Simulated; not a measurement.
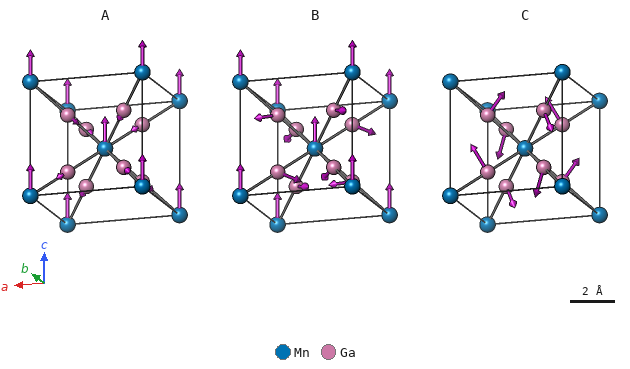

Modes of crystalline MnGa$_{4}$, space group Im-3m (No. 229), at the zone centre (one member of each degenerate set). Displacements are drawn as purple arrows; their common scale and sign are arbitrary. The picture is a ball-and-stick view of the conventional cell (2 times the calculation's cell), seen from a free direction. Lengths and directions refer to the drawn axes.

Computed with DFT LDA, scalar-relativistic, plane waves, PAW.

The frequencies depend somewhat on the k-mesh and the smearing.

**Give the symmetry species and the selection rules of each.**

A is T₁u, infrared-active by symmetry (360 cm⁻¹). B is T₁u, infrared-active by symmetry (187 cm⁻¹). C is E_u, silent by symmetry (neither infrared- nor Raman-active) (61 cm⁻¹). The crystal has a centre of inversion, so no mode is both. In a metal the free carriers screen the infrared response.

The LDA phonon run behind this needed 4.6 min of wall time on 2 threads of virtual AMD Turin (Zen 5), with a peak memory of 4.2 GiB. The host was shared with other jobs. The program was a development build.
